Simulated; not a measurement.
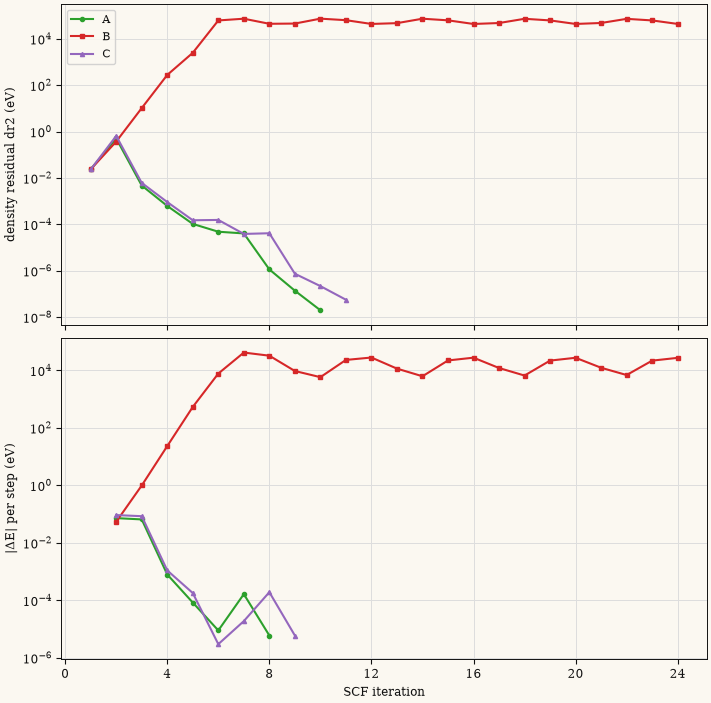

Several SCF runs on one cell, each with SCF settings of its own.
- system: Sr3Fe2Cl2O5 (I4/mmm, 12 atoms in the cell)
- method: DFT, PBE, PAW, plane waves, scalar-relativistic; cutoff 420 eV, 4×4×5 k-mesh, Fermi–Dirac smearing of 0.02 eV
All start from atomic densities corrected by a trained network.
Iteration limit: 60.

A: Anderson, beta 0.8, history 8, no preconditioner
B: linear mixing, beta 0.7, no preconditioner
C: Broyden, beta 0.9, history 4, no preconditioner

Which runs converged, and in how many iterations?

Run A converged in 10 iterations. Run C converged in 11 iterations. Run B was cut off by the time limit at iteration 24 (divergence).

The converged runs agree in energy within 1 meV per atom.

Run times: 3 timed runs behind this (inputs of 12 atoms; 1 unconverged or failed) lasted 11 s to 5.4 min of wall time each, on 2 threads (processor not recorded). The program was a development build.
